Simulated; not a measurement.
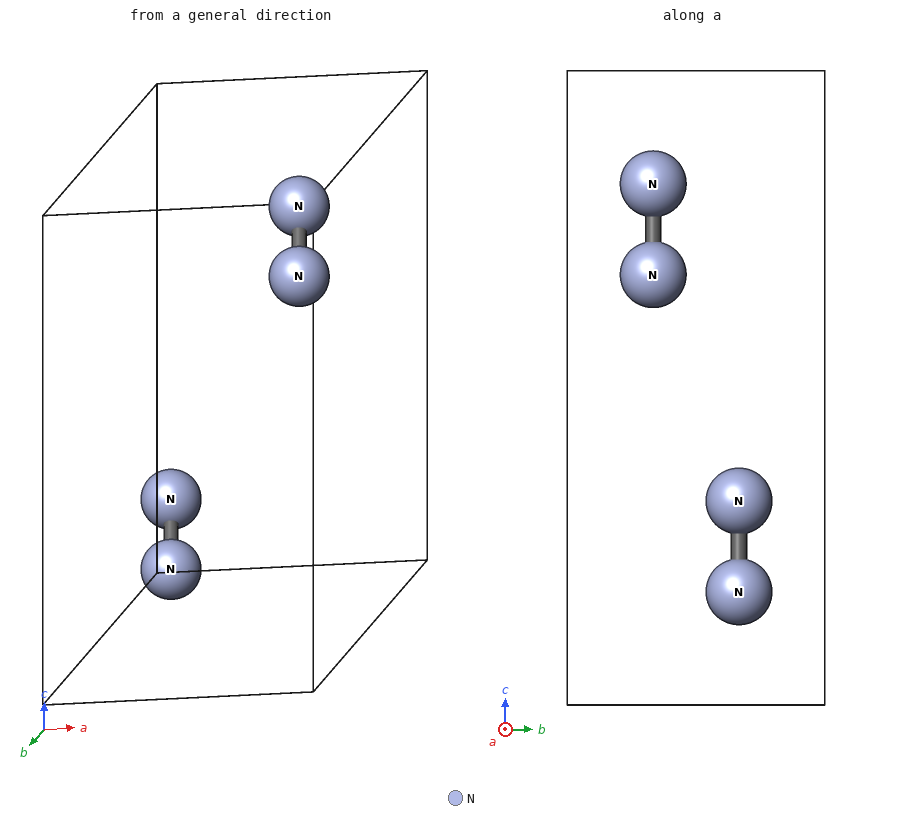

Ball-and-stick representation of a periodic structure, projected from a general direction and along the a axis. The frame is the conventional unit cell; atoms at its boundary are shown with their periodic copies.

Cell parameters: a = 3.579 Å, b = 3.579 Å, c = 7.641 Å, α = 90.00°, β = 90.00°, γ = 120.00°.

### Count the atoms in the cell.

4 (nitrogen), counting shared atoms by their share.

### Give the space group.

P6_3/mmc (No. 194), with N on 4f.

### To which atoms is each N bonded?

Each N has one N at about 1.1 Å.

### How do the bonded atoms link up through the crystal?

The bonds build separate N2 groups.

It goes back to a structure listed in the Materials Project. Earlier steps of the study may have refined or changed the cell and positions. A calculation with the program used it as input.

The r2SCAN single point behind this (4 atoms in its input) took 2.1 s of wall time on 2 threads of AMD EPYC 9R45 (Zen 5), with a peak memory of 0.61 GiB. The host was shared with other jobs. The program was a development build.
